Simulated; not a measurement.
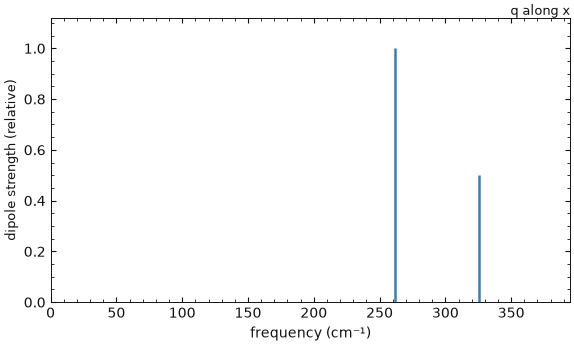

Plotted: polar optical modes, transverse and longitudinal, approaching the zone centre along x for NaCl, space group Fm-3m (No. 225). The spectrum is scaled to its strongest line.

Starting cell:
```yaml
crystal:
  lattice:
    - [0.00000, 2.61037, 2.61037]
    - [2.61037, 0.00000, 2.61037]
    - [2.61037, 2.61037, 0.00000]
  atoms:
    - { symbol: Na, position: [0.00000, 0.00000, 0.00000] }
    - { symbol: Cl, position: [0.50000, 0.50000, 0.50000] }
```

Method: optical phonons of an insulator on the approach to the zone centre along x, y and z with the field of polar modes, imaginary frequencies are negative; plane waves with PAW datasets. Level: PBEsol, no spin polarisation.

wave cutoff 420 eV; k mesh 8×8×8; occupations fixed; pressure 9 GPa.

### Which of the stronger lines are transverse and which longitudinal?

The transverse (TO, twofold) lines lie at 262.0 and the longitudinal (LO) ones at 325.9 cm⁻¹, the same along x, y and z by the cubic symmetry.

Timing: the PBEsol phonon run behind this took 19 s on one thread (processor not recorded). Launch command: `dft run input.yaml --threads 1 --pin off --max-ram 1228MiB --backend cpu --events-out ev --progress --plain --runs-dir out`. The program was a development build.
